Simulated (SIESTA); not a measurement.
# A series of single points on Rh

System: Rh (P6₃/mmc, 2 atoms in the cell).
Method: Kohn-Sham DFT of a periodic cell, PBEsol, PseudoDojo 0.4 standard, converted to PSML, no spin polarisation (SIESTA 5.4.2).

The 7 runs differ only in the geometry, by an even scaling of the cell at fixed fractional positions. The structure derives from a Materials Project entry.

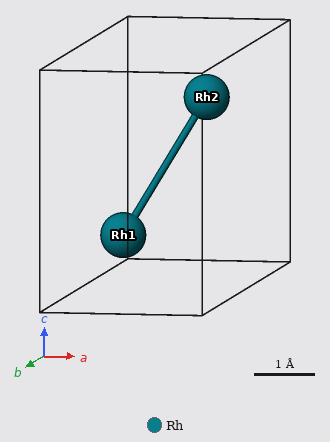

Figure 1. The structure of run 4 (ball-and-stick view of the cell of the calculation, seen at an oblique angle; atoms are numbered from 1 in the order of the input). An atom can appear more than once, as a periodic image.

### Input of run 4
```
SystemName                      Rh
SystemLabel                     Rh
NumberOfSpecies                 1
NumberOfAtoms                   2
%block ChemicalSpeciesLabel
  1  45 Rh
%endblock ChemicalSpeciesLabel

LatticeConstant                 1.0 Ang
%block LatticeVectors
     2.7309790422     0.0000000000     0.0000000000
    -1.3654895211     2.3650972278     0.0000000000
     0.0000000000     0.0000000000     4.4284890000
%endblock LatticeVectors
AtomicCoordinatesFormat         Fractional
%block AtomicCoordinatesAndAtomicSpecies
     0.3333333333     0.6666666667     0.2500000000  1  Rh
     0.6666666667     0.3333333333     0.7500000000  1  Rh
%endblock AtomicCoordinatesAndAtomicSpecies

%block kgrid.MonkhorstPack
   11   0   0  0.0
    0  11   0  0.0
    0   0   6  0.0
%endblock kgrid.MonkhorstPack
XC.Functional                   GGA
XC.Authors                      PBEsol
PAO.BasisSize                   DZP
PAO.EnergyShift                 0.003 Ry
Mesh.Cutoff                     800 Ry
OccupationFunction              FD
ElectronicTemperature           0.05 eV
MaxSCFIterations                120
SCF.MustConverge                false
SCF.Mixer.Method                Pulay
SCF.Mixer.Weight                0.25
SCF.Mixer.History               8
SCF.DM.Tolerance                5.0e-05
SCF.H.Tolerance                 1.0e-03 eV
WriteForces                     true
Charge.Mulliken                 end
%block PAO.Basis
  Rh 5
  n=4 0 2
    2.902 0.000
  n=5 0 2
    8.361 0.000
  n=4 1 2
    3.313 0.000
  n=5 1 1
    8.361
  n=4 2 2
    5.613 0.000
%endblock PAO.Basis
```

Command:
```bash
siesta Rh.fdf > Rh.out 2>&1
```

Run 3 differs from it as follows:
```diff
-     2.7309790422     0.0000000000     0.0000000000
-    -1.3654895211     2.3650972278     0.0000000000
-     0.0000000000     0.0000000000     4.4284890000
+     2.7126497715     0.0000000000     0.0000000000
+    -1.3563248858     2.3492236138     0.0000000000
+     0.0000000000     0.0000000000     4.3987667018
```

### Results, with one run withheld

| run | volume per atom (Å³) | free energy per atom, from the lowest run given (meV) | pressure (GPa) |
| --- | --- | --- | --- |
| 1 | 13.444 | 6.46 | 6.85 |
| 2 | 13.730 | 0.00 | 0.62 |
| 3 | 14.016 | ? | ? |
| 4 | 14.302 | 17.69 | −10.18 |
| 5 | 14.588 | 39.65 | −14.33 |
| 6 | 14.874 | 68.63 | −18.01 |
| 7 | 15.160 | 104.00 | −21.58 |

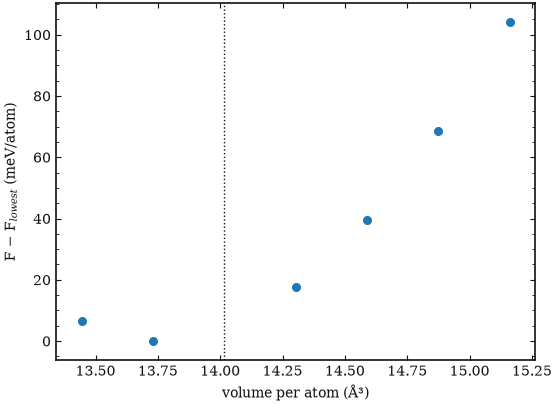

Figure 2. Free energy per atom of the runs given; the dotted line marks run 3.

Estimate the energy of run 3 from the others.

A cubic polynomial in V^(−2/3) (the Birch–Murnaghan form), fitted to the 6 runs given, misses them by at most 0.07 meV per atom. With x = V^(−2/3) − 0.16951 Å⁻², it reads F = 19.465 − 8271.2 x + 8.5953e+05 x² + 3.3532e+06 x³ (meV per atom). At run 3 it gives 4.16 meV per atom, and the run itself gives 3.91. The slope of the fit gives a pressure −dF/dV of −5.10 GPa there, and the run prints −5.06 GPa. The fit has its minimum at 13.755 Å³ per atom, where V d²F/dV² gives 285 GPa. Cell shape and fractional positions are held, so this is the stiffness under even scaling; the relaxed bulk modulus wasn't computed.

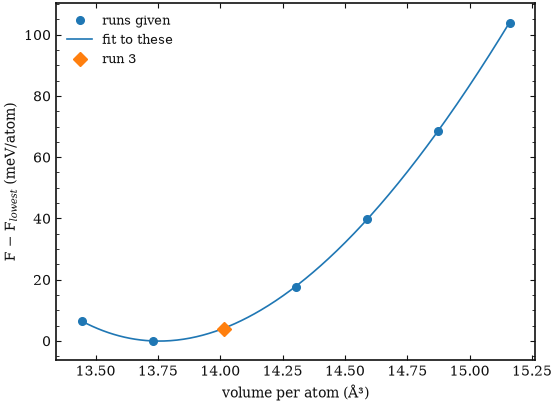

Figure 3. The fit and the withheld run.

### Some lines of the output (run 3)
```
[...]
outcell: Cell volume (Ang**3)        :     28.0317
stepf: Fermi-Dirac step function
siesta: Etot    =     -6375.418188
siesta: FreeEng =     -6375.446723
        iscf     Eharris(eV)        E_KS(eV)     FreeEng(eV)     dDmax    Ef(eV) dHmax(eV)
siesta: E_KS(eV) =            -6378.3472
siesta: E_KS - E_eggbox =     -6378.3472
siesta: Etot    =     -6378.347223
siesta: FreeEng =     -6378.376547
siesta:         Fermi =      -4.818835
siesta: Cell volume =         28.031673 Ang**3
    Orbital volume contribution        =           2.562564 eV
```

Notes: Points of doubt noted for this run: mulliken charges of long orbitals. With a small basis of atomic orbitals these values can differ much from converged plane-wave results.

Timing: 7 timed runs behind this (PBEsol single point; inputs of 2 atoms) needed 56 to 82 s of wall time each (median 72 s), on one thread of Arm Neoverse V1. The hosts were shared, so the times are rough.
